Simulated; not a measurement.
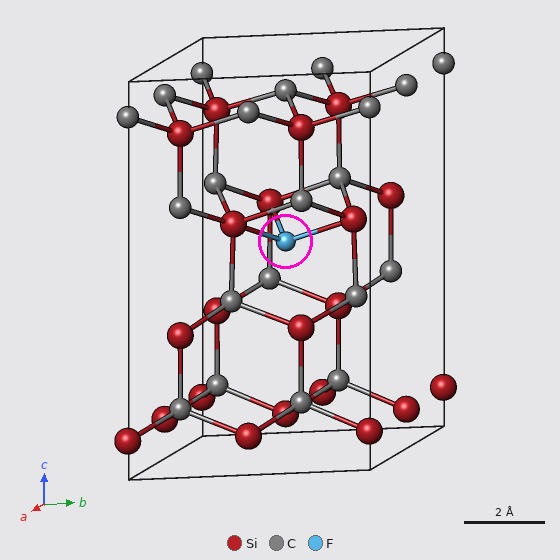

This ball-and-stick model is shown slightly off an axis. One supercell is outlined, and atoms on its boundary appear in each equivalent place. The host is SiC, in a cell of 32 sites, and the cell is neutral. A ring marks the defect's site.

Q: Identify the point defect.

A: An interstitial fluorine atom. It is bonded to three Si in a trigonal pyramidal arrangement at about 1.9 Å.

The atoms were relaxed in the host's cell with DFT PBE, scalar-relativistic, plane waves, PAW.

Cost: the PBE relaxation behind this needed 2.9 min of wall time on 4 threads of Intel Xeon at 2.6 GHz (Ice Lake). Shared machine; development build.
